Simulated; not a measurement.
Cell and atoms:

```
CELL_PARAMETERS angstrom
5.46797 0.00000 0.00000
0.00000 5.46797 0.00000
0.00000 0.00000 5.46797
ATOMIC_POSITIONS crystal
Si 0.25243 0.25243 0.25243
Si 0.00000 0.50000 0.50000
Si 0.50000 0.50000 0.00000
Si 0.50000 0.00000 0.50000
Si 0.74757 0.25243 0.74757
Si 0.74757 0.74757 0.25243
Si 0.25243 0.74757 0.74757
Ge 0.00000 0.00000 0.00000
```

Characterise the structure given above.

Its composition is Si₇Ge. Space group P-43m (No. 215), lattice primitive cubic. Atoms per cell: 8 (7 Si, 1 Ge). Each Ge has four Si in a tetrahedral arrangement at 2.39 Å. Si takes two kinds of site: 4e with three Si and one Ge in a tetrahedral arrangement (2.36 Å to Si, 2.39 Å to Ge); 3c with four Si in a tetrahedral arrangement at 2.36 Å. The bonds build a three-dimensional framework.

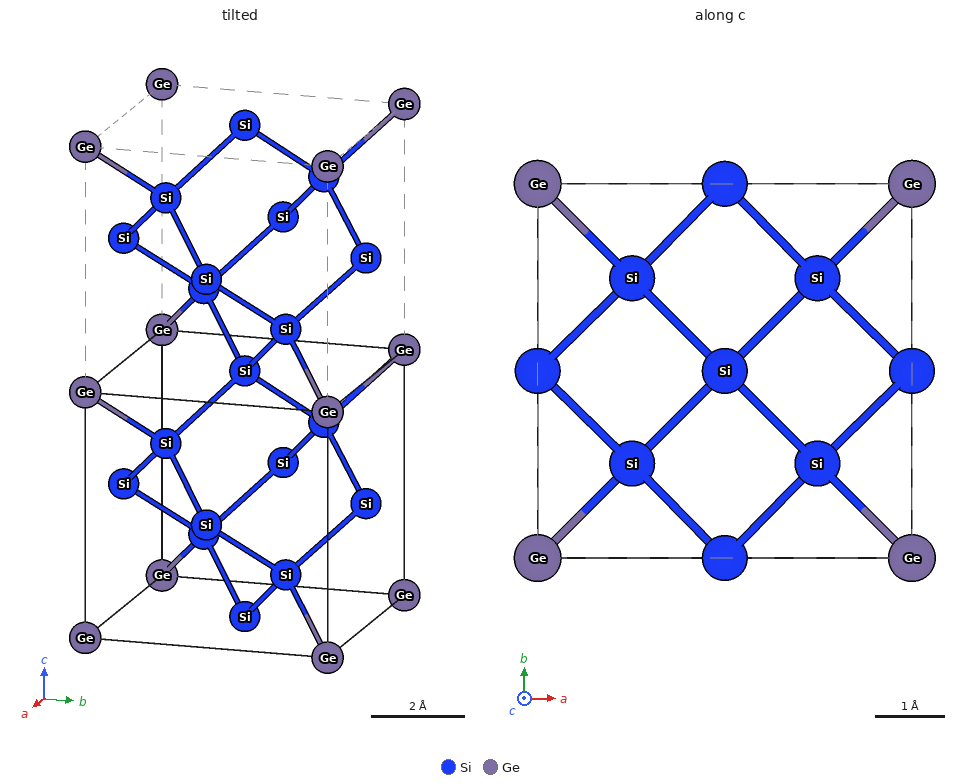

Figure: ball-and-stick view slightly off an axis and along the c axis. The drawing covers 1×1×2 cells, and the solid lines enclose one conventional unit cell.

It derives from a structure listed in the Materials Project. Earlier steps of the study, as a rule a relaxation of our own, may have changed the cell and positions, so they can lie some per cent off the listed ones. It was run through an electronic-structure code as a DFT input.

Time and hardware: a run of the calculation behind this (8 atoms in its input, 2 SCF iterations) needed 29 s on 2 threads of Arm Neoverse V2, with a peak memory of 0.65 GiB. The command was `dft run input.yaml --threads 2 --pin off --max-ram 5120MiB --backend cpu --events-out ev --progress --plain --runs-dir out`. The host was shared with other jobs. The program was a development build.
